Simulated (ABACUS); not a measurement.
TaN: single-point calculation at one volume of an equation of state (part 2 of 2)

TaN (P-6m2, 2 atoms in the cell); Kohn-Sham DFT of a periodic cell, PBE, PseudoDojo NC SR 0.4.1 PBE standard, no spin polarisation (ABACUS 3.10.1); cutoff 1360.57 eV, 10×10×9 k-mesh, fermi-dirac of 0.05 eV. The structure derives from an entry of the Crystallography Open Database. It belongs to a series of runs on one base structure; here: volume scaled by 0.94.

Geometry of the input (Å; fractional positions):
```
2.8780  0.0000  0.0000
-1.4390  2.4924  0.0000
0.0000  0.0000  2.8241
Ta 0.0000  0.0000  0.5000
N  0.6667  0.3333  0.0000
```

### What the program printed, continued
```
----------------------------------------------------------

 LCAO ALGORITHM --------------- ION=   1  ELEC=   3--------------------------------

 Density error is 0.0128458823776
----------------------------------------------------------
     Energy           Rydberg                 eV
----------------------------------------------------------
 E_KohnSham     -151.1094254369      -2055.9492074486
 E_Harris       -151.1792209685      -2056.8988243732
 E_Fermi        1.5886254329         21.6143578749
----------------------------------------------------------

 LCAO ALGORITHM --------------- ION=   1  ELEC=   4--------------------------------

 Density error is 0.00493370768614
----------------------------------------------------------
     Energy           Rydberg                 eV
----------------------------------------------------------
 E_KohnSham     -151.1093713705      -2055.9484718372
 E_Harris       -151.0545875291      -2055.2030994355
 E_Fermi        1.5830135936         21.5380048844
----------------------------------------------------------

 LCAO ALGORITHM --------------- ION=   1  ELEC=   5--------------------------------

 Density error is 0.000519544027325
----------------------------------------------------------
     Energy           Rydberg                 eV
----------------------------------------------------------
 E_KohnSham     -151.1095100665      -2055.9503588933
 E_Harris       -151.1002816341      -2055.8247996289
 E_Fermi        1.5858435256         21.5765080844
----------------------------------------------------------

 LCAO ALGORITHM --------------- ION=   1  ELEC=   6--------------------------------

 Density error is 6.35533222064e-05
----------------------------------------------------------
     Energy           Rydberg                 eV
----------------------------------------------------------
 E_KohnSham     -151.1095109850      -2055.9503713893
 E_Harris       -151.1087083489      -2055.9394509659
 E_Fermi        1.5862592185         21.5821638765
----------------------------------------------------------

 LCAO ALGORITHM --------------- ION=   1  ELEC=   7--------------------------------

 Density error is 5.80701178073e-06
----------------------------------------------------------
     Energy           Rydberg                 eV
----------------------------------------------------------
 E_KohnSham     -151.1095109966      -2055.9503715474
 E_Harris       -151.1095679995      -2055.9511471111
 E_Fermi        1.5863076771         21.5828231904
----------------------------------------------------------

 LCAO ALGORITHM --------------- ION=   1  ELEC=   8--------------------------------

 Density error is 1.15104846281e-06
----------------------------------------------------------
     Energy           Rydberg                 eV
----------------------------------------------------------
 E_KohnSham     -151.1095109971      -2055.9503715540
 E_Harris       -151.1094989993      -2055.9502083156
 E_Fermi        1.5863035054         21.5827664312
----------------------------------------------------------

 LCAO ALGORITHM --------------- ION=   1  ELEC=   9--------------------------------

 Density error is 1.23841359767e-07
----------------------------------------------------------
     Energy           Rydberg                 eV
----------------------------------------------------------
 E_KohnSham     -151.1095109969      -2055.9503715517
 E_Harris       -151.1095124957      -2055.9503919436
 E_Fermi        1.5863043520         21.5827779496
----------------------------------------------------------

 LCAO ALGORITHM --------------- ION=   1  ELEC=  10--------------------------------

 Density error is 8.38545406137e-09
----------------------------------------------------------
     Energy           Rydberg                 eV
----------------------------------------------------------
 E_KohnSham     -151.1095109969      -2055.9503715519
 E_KS(sigma->0) -151.1095014533      -2055.9502417040
 E_Harris       -151.1095108911      -2055.9503701115
 E_band         -2.2898674937        -31.1552455790
 E_one_elec     -4.2858364781        -58.3117967989
 E_Hartree      14.7663920757        200.9070711310
 E_xc           -35.9875822804       -489.6361762573
 E_Ewald        -125.6024652268      -1708.9092099309
 E_entropy(-TS) -0.0000190873        -0.0002596957
 E_descf        0.0000000000         0.0000000000
 E_exx          0.0000000000         0.0000000000
 E_Fermi        1.5863042588         21.5827766813
----------------------------------------------------------

 charge density convergence is achieved
 final etot is -2055.9503716 eV
 EFERMI = 21.582776681 eV

 STATE ENERGY(eV) AND OCCUPATIONS    NSPIN == 1
 1/70 kpoint (Cartesian) = 0.0000 0.0000 0.0000 (583 pws)
       1       -46.8592     0.00222222
       2       -13.1692     0.00222222
       3       -12.8704     0.00222222
       4       -12.8704     0.00222222
       5        3.28175     0.00222222
       6        16.6600     0.00222222
       7        16.6600     0.00222222
       8        17.0115     0.00222222
       9        18.4919     0.00222222
      10        24.1861    5.42800e-26
      11        25.3689    2.88982e-36
      12        25.3689    2.88982e-36
      13        25.8838    9.73051e-41

 2/70 kpoint (Cartesian) = -0.034746 0.020061 0.0000 (574 pws)
       1       -46.8497      0.0133333
       2       -13.1522      0.0133333
       3       -13.0041      0.0133333
       4       -12.8985      0.0133333
       5        3.50942      0.0133333
       6        16.0526      0.0133333
       7        16.8310      0.0133333
       8        17.3220      0.0133333
       9        18.1686      0.0133333
      10        24.8802    3.04800e-31
      11        24.9876    3.55356e-32
      12        25.4058    8.28705e-36
      13        25.7679    5.93641e-39

 3/70 kpoint (Cartesian) = -0.069492 0.040121 0.0000 (582 pws)
       1       -46.8246      0.0133333
       2       -13.3411      0.0133333
       3       -13.1073      0.0133333
       4       -12.9713      0.0133333
       5        4.10974      0.0133333
       6        14.9019      0.0133333
       7        17.2612      0.0133333
       8        17.4474      0.0133333
       9        17.9469      0.0133333
      10        24.0452    5.45489e-24
      11        25.4774    1.97854e-36
      12        25.6077    1.46286e-37
      13        26.6149    2.60929e-46

 4/70 kpoint (Cartesian) = -0.10424 0.060182 0.0000 (587 pws)
       1       -46.7934      0.0133333
       2       -13.7346      0.0133333
       3       -13.0597      0.0133333
       4       -13.0512      0.0133333
       5        4.87277      0.0133333
       6        13.8344      0.0133333
       7        16.7030      0.0133333
       8        17.7439      0.0133333
       9        18.2771      0.0133333
      10        23.9795    2.02712e-23
      11        25.1426    1.60161e-33
      12        26.1273    4.48108e-42
      13        27.0257    7.05009e-50

 5/70 kpoint (Cartesian) = -0.13898 0.080243 0.0000 (589 pws)
       1       -46.7681      0.0133333
       2       -14.0369      0.0133333
       3       -13.1300      0.0133333
       4       -13.0054      0.0133333
       5        5.52341      0.0133333
       6        13.1213      0.0133333
       7        16.1778      0.0133333
       8        17.9992      0.0133333
       9        18.0788      0.0133333
      10        24.8886    2.57700e-31
      11        25.0968    4.00726e-33
      12        26.8760    1.40803e-48
      13        27.0823    2.27240e-50

 6/70 kpoint (Cartesian) = 0.17373 0.30091 0.0000 (572 pws)
       1       -46.7583     0.00666667
       2       -14.1490     0.00666667
       3       -13.1566     0.00666667
       4       -12.9877     0.00666667
       5        5.78420     0.00666667
       6        12.8715     0.00666667
       7        15.9910     0.00666667
       8        17.7812     0.00666667
       9        18.1909     0.00666667
      10        24.7950    8.36841e-31
      11        25.8943    2.37022e-40
      12        27.0672    1.53830e-50
      13        27.2799    2.18354e-52

[... levels at 64 further k points ...]

 correction force for each atom along direction 1 is 0.184784
 correction force for each atom along direction 2 is -0.0913516
 correction force for each atom along direction 3 is 0.00828898
------------------------------------------------------------------------------------------
 TOTAL-FORCE (eV/Angstrom)
------------------------------------------------------------------------------------------
                       Ta1         0.0000000000         0.0000000000         0.0000000000
                        N1         0.0000000000         0.0000000000         0.0000000000
------------------------------------------------------------------------------------------

----------------------------------------------------------------
 TOTAL-STRESS (KBAR)
----------------------------------------------------------------
       289.7484284668         0.0000000000        -0.0000000000
         0.0000000000       289.7484284643        -0.0000000000
         0.0000000000         0.0000000000       335.2232296823
----------------------------------------------------------------
 TOTAL-PRESSURE: 304.906696 KBAR

 --------------------------------------------
 !FINAL_ETOT_IS -2055.9503715518899298 eV
 --------------------------------------------
```

### File mulliken.txt
```
 0
CALCULATE THE MULLIkEN ANALYSIS FOR EACH ATOM
 Total charge:	18
Decomposed Mulliken populations
0                             Zeta of Ta              Spin 1
s                                      0              2.0127
s                                      1              0.6757
s                                      2             -0.0406
s                                      3             -0.0053
SUM OVER M+Zeta                                       2.6425

pz                                     0              1.9496
px                                     0              1.9638
py                                     0              1.9521
SUM OVER M                                            5.8655
pz                                     1              0.1882
px                                     1              0.2897
py                                     1              0.2119
SUM OVER M                                            0.6899
pz                                     2             -0.0122
px                                     2             -0.0105
py                                     2             -0.0149
SUM OVER M                                           -0.0376
SUM OVER M+Zeta                                       6.5178

dz^2                                   0              0.6249
dxz                                    0              0.4273
dyz                                    0              0.3850
dx^2-y^2                               0              0.4385
dxy                                    0              0.7598
SUM OVER M                                            2.6355
dz^2                                   1             -0.0987
dxz                                    1             -0.0625
dyz                                    1             -0.0440
dx^2-y^2                               1             -0.0527
dxy                                    1             -0.0823
SUM OVER M                                           -0.3402
dz^2                                   2              0.0001
dxz                                    2             -0.0061
dyz                                    2             -0.0017
dx^2-y^2                               2             -0.0027
dxy                                    2             -0.0062
SUM OVER M                                           -0.0166
SUM OVER M+Zeta                                       2.2787

fz^3                                   0              0.0424
fxz^2                                  0              0.0522
fyz^2                                  0              0.0570
fzx^2-zy^2                             0              0.0514
fxyz                                   0              0.0779
fx^3-3*xy^2                            0              0.0343
f3yx^2-y^3                             0              0.0476
SUM OVER M                                            0.3628
SUM OVER M+Zeta                                       0.3628

SUM OVER M+Zeta+L                                    11.8018

Total Charge on atom:                 Ta             11.8018


1                              Zeta of N              Spin 1
s                                      0              1.9077
s                                      1              0.0132
s                                      2             -0.0129
SUM OVER M+Zeta                                       1.9081

pz                                     0              1.2903
px                                     0              1.3305
py                                     0              1.3485
SUM OVER M                                            3.9693
pz                                     1              0.0078
px                                     1              0.0047
py                                     1              0.0015
SUM OVER M                                            0.0141
pz                                     2              0.0128
px                                     2              0.0034
py                                     2              0.0092
SUM OVER M                                            0.0254
SUM OVER M+Zeta                                       4.0088

dz^2                                   0              0.0490
dxz                                    0              0.0482
dyz                                    0              0.0317
dx^2-y^2                               0              0.0258
dxy                                    0              0.0465
SUM OVER M                                            0.2011
dz^2                                   1              0.0206
dxz                                    1             -0.0042
dyz                                    1             -0.0049
dx^2-y^2                               1              0.0010
dxy                                    1              0.0043
SUM OVER M                                            0.0168
SUM OVER M+Zeta                                       0.2180

fz^3                                   0              0.0106
fxz^2                                  0              0.0069
fyz^2                                  0              0.0120
fzx^2-zy^2                             0              0.0089
fxyz                                   0              0.0127
fx^3-3*xy^2                            0              0.0036
f3yx^2-y^3                             0              0.0086
SUM OVER M                                            0.0633
SUM OVER M+Zeta                                       0.0633

SUM OVER M+Zeta+L                                     6.1982

Total Charge on atom:                  N              6.1982
```

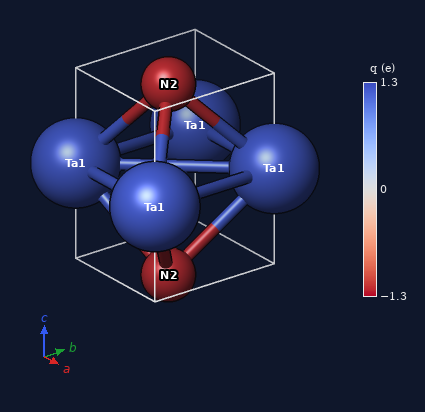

Fig. 1: Mulliken charges, as the colour of each atom (ball-and-stick view of the cell of the calculation, seen slightly off an axis; atoms are numbered from 1 in the order of the input). By element: Ta +1.20 and N −1.20 e.

### Key numbers

| quantity | value |
| --- | --- |
| outcome | converged |
| space group (tolerance 0.01 Å) | P-6m2 (187) |
| electrons treated | 18 |
| free energy | −2055.9504 eV |
| Fermi energy | 21.583 eV |
| gap on the k-point mesh | none (metallic) |
| pressure | 30.49 GPa |
| largest force (length of the vector) | under 0.001 eV/Å |

Points of doubt noted for this run: home made orbitals. Spin–orbit coupling is left out, which matters for Ta. The cell is under a pressure of 30 GPa at this level, so it is not at its volume of zero pressure.

Hardware: 4 MPI ranks of Intel Xeon at 2.8 GHz (Skylake/Cascade Lake). The host was shared with other jobs.
